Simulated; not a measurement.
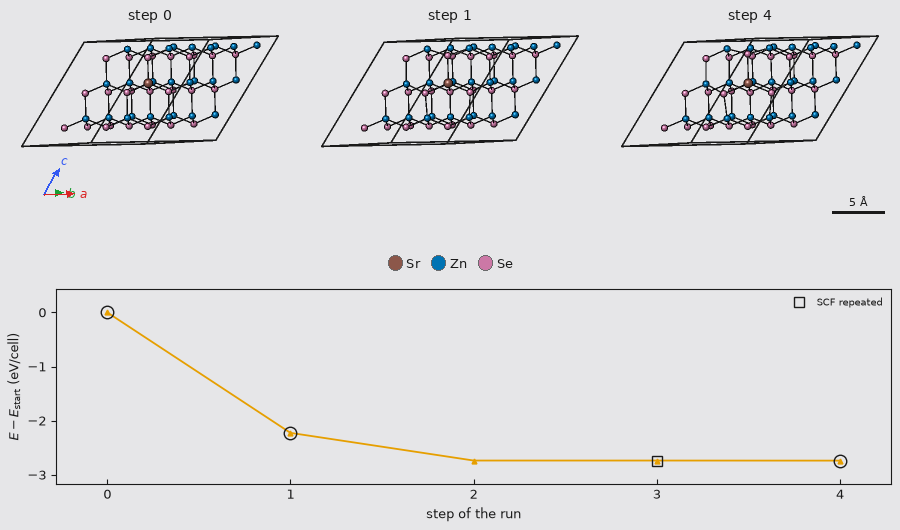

Frames of a relaxation of a defect cell of composition SrZn26Se27, marked on the history of the run. Style: ball-and-stick. Shown: the cell of the calculation (origin shifted), from a free direction.

The calculation used DFT PBE, scalar-relativistic, plane waves, PAW. (plane-wave cutoff 420 eV; k-point mesh 2 × 2 × 2; occupations gaussian; smearing width 0.02 eV; no spin polarisation; atoms relaxed in a fixed cell; force threshold 0.03 eV/Å; at most 40 steps)

**What happens along the run?**

The largest moves, 0.36 Å, are those of Se atoms. By element the largest moves are Se 0.36 Å, Zn 0.06 Å. Sr stays in place. The cell stays as it was. Among the contacts that change: Se–Sr 2.482 → 2.845 Å, Se–Zn 2.482 → 2.437 Å. Among the angles between lasting bonds that change: Se–Zn–Se 109.5° → 100.9°, Sr–Se–Zn 109.5° → 102.1°, Zn–Se–Zn 109.5° → 115.7°. Over 3 accepted moves (4 points after the start) the energy falls by 2.737 eV per cell of the calculation. The largest force component goes from 2.5 to 0.013 eV/Å. 1 step only repeated the SCF at the same geometry. From step 0 to 1: Se atoms move most (0.19 Å), energy −2.225 eV per cell of the calculation. From step 1 to 4: Se atoms move most (0.17 Å), energy −0.513 eV per cell of the calculation.

```tsv
step	E − E(0), meV/atom	largest force component, eV/Å	note
0	0.00	2.5057	
1	-41.20	0.8671	
2	-50.67	0.0305	
3	-50.67	0.0306	same geometry, SCF repeated
4	-50.69	0.0129
```

The PBE relaxation behind this (54 atoms in its input) needed 3.3 min of wall time on 8 threads of Arm Neoverse V1, with a peak memory of 7.5 GiB. The command was `dft run input.yaml --threads 8 --pin off --max-ram 16384MiB --backend cpu --events-out ev --progress --plain --runs-dir out`. The host was shared with other jobs. The program was a development build.
